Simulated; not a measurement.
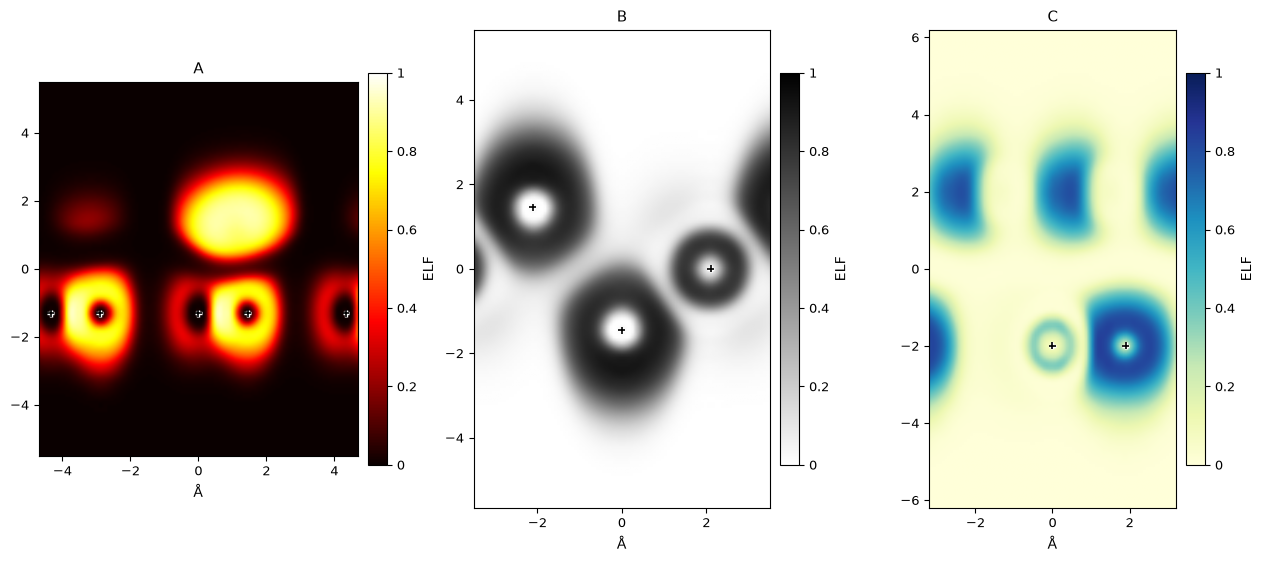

The ELF of 3 systems, each on a plane through atoms (crosses mark nuclei in the plane).

All numbers below come from DFT PBE+D3(BJ), scalar-relativistic, plane waves, PAW.

System 1: ZrS$_{2}$ (slab), the (110) plane of the calculation cell, a cut from vacuum to vacuum. PAW files of the earlier set (soft_1).

```yaml
crystal:
  lattice:
    - [3.64884, 0.00000, 0.00000]
    - [-1.82442, 3.15999, 0.00000]
    - [0.00000, 0.00000, 31.84163]
  atoms:
    - { symbol: S, position: [0.66667, 0.33333, 0.45419] }
    - { symbol: Zr, position: [0.00000, 0.00000, 0.50000] }
    - { symbol: S, position: [0.33333, 0.66667, 0.54581] }
```

System 2: MgO (slab), the (110) plane of the calculation cell, a cut from vacuum to vacuum. PAW files of the earlier set (soft_1).

```yaml
crystal:
  lattice:
    - [3.29452, 0.00000, 0.00000]
    - [-1.64726, 2.85314, 0.00000]
    - [0.00000, 0.00000, 17.50000]
  atoms:
    - { symbol: Mg, position: [0.33333, 0.66667, 0.25714] }
    - { symbol: O, position: [0.66667, 0.33333, 0.25714] }
    - { symbol: Mg, position: [0.33333, 0.16667, 0.48571] }
    - { symbol: O, position: [0.66667, 0.83333, 0.48571] }
```

System 3: B$_{4}$N$_{4}$Cl (slab), the (110) plane of the calculation cell, a cut from vacuum to vacuum. Relaxed with some atoms or directions held in place (force components of up to 0.8 eV/Å remain); PAW files of the earlier set (soft_1); spin-polarised.

```
B N Cl
1.0
     5.01636    0.00000    0.00000
    -2.50818    4.34429    0.00000
     0.00000    0.00000   15.50000
B N Cl
4 4 1
Direct
  0.16667 0.33333 0.25806
  0.16667 0.83333 0.25806
  0.66667 0.33333 0.25806
  0.66667 0.83333 0.25806
  0.33333 0.16667 0.25806
  0.33333 0.66667 0.25806
  0.83333 0.16667 0.25806
  0.83333 0.66667 0.25806
  0.16667 0.58333 0.42665
```

> Which map belongs to which system?

Panel A is system 3, B$_{4}$N$_{4}$Cl: the plane holds B and N. B–N (1.45 Å): the ELF peaks at about 0.95 between the atoms (a shared but strongly polarised pair). Panel B is system 1, ZrS$_{2}$: the plane holds S and Zr. Zr–S (2.56 Å): the ELF peaks at about 0.85 in the valence shell of S, 0.8 Å from its nucleus, and is about 0.40 at the midpoint. Panel C is system 2, MgO: the plane holds Mg and O. Mg–O (1.90 Å): the ELF peaks at about 0.85 in the valence shell of O, 0.7 Å from its nucleus, and is about 0.40 at the midpoint: a largely ionic contact.

Wall-clock times: PBE+D3(BJ) single point (4 atoms), 9.1 s on one thread of Arm Neoverse V1; PBE+D3(BJ) cell relaxation (3 atoms), 15 s on one thread of Intel Xeon 6975P-C (Granite Rapids); PBE+D3(BJ) relaxation (9 atoms), 2.4 min on one thread of Arm Neoverse V1. Launch command: `dft run input.yaml --threads 1 --pin off --max-ram 3072MiB --backend cpu --events-out ev --progress --plain --runs-dir out`. This isn't a like-for-like benchmark. The hosts were shared, so the times are rough. The program was a development build.
